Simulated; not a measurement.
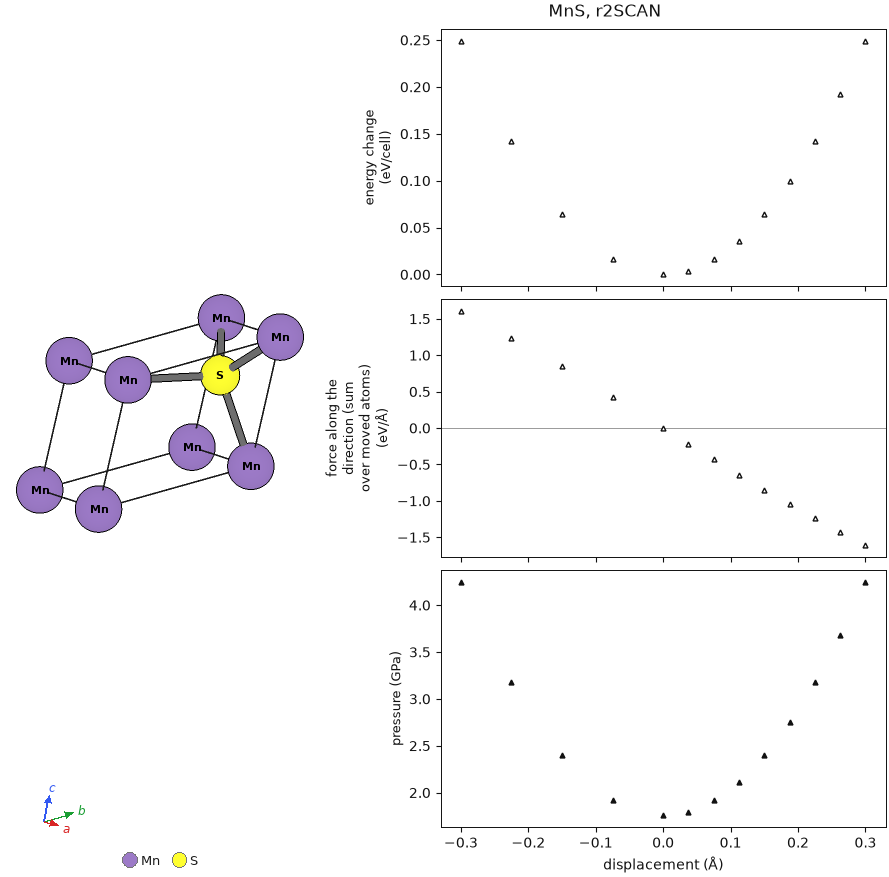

Caption: Energy change, force along the direction (sum over moved atoms) and pressure against displacement for MnS, space group F-43m (No. 216). The cell is drawn beside the plot.

The points at displacement −0.225, −0.075, 0.15 and 0.3 follow from computed ones by symmetry.

The energy rises on both sides of the starting structure, which is therefore the lowest of these points. The energy change is 0.2494 eV/cell at displacement −0.3000 Å and 0.2494 eV/cell at 0.3000 Å; the lowest computed point is at displacement 0.0000 Å (0.0000 eV/cell), in a single well. The force along the direction (sum over moved atoms) falls from 1.61 eV/Å at displacement −0.3000 Å to −1.61 eV/Å at 0.3000 Å, and changes sign near 0.000 Å. The pressure goes from 4.251 GPa at displacement −0.3000 Å to 4.251 GPa at 0.3000 Å, not monotonically, with a low of 1.756 GPa at 0.0000 Å. The harmonic force constant k (E = k x²/2 near the start) is 5.74 eV/Å².

Method: all atoms of one element of a crystal moved along a line, all else fixed, by plane-wave density functional theory with PAW datasets, free energies less that of the undisturbed cell, pressure positive in compression; scalar-relativistic. Level: r2SCAN, collinear spin.

| setting | value |
| --- | --- |
| wave cutoff | 500 eV |
| k mesh | 10×10×10 |
| occupations | Gaussian |
| smearing width | 0.05 eV |
| k shift | (0, 0, 0) (mesh steps) |
| start | as given |
| moved element | Mn |
| direction | (1, 0, 0) (Cartesian unit vector) |

Starting cell:
```
CELL_PARAMETERS angstrom
0.00000 2.80000 2.80000
2.80000 0.00000 2.80000
2.80000 2.80000 0.00000
ATOMIC_POSITIONS crystal
Mn 0.00000 0.00000 0.00000
S 0.75000 0.75000 0.75000
```

Keep in mind: reference crystal is not relaxed; state may not be the lowest.

Run times: 9 of the runs behind this (r2SCAN single point; inputs of 2 atoms) took 28 s to 1.9 min of wall time each (median 1.7 min), on one thread of Arm Neoverse V1. Launch command: `dft run input.yaml --threads 1 --pin off --max-ram 2560MiB --backend cpu --events-out ev --progress --plain --runs-dir out`. The hosts were shared with other jobs. The program was a development build.
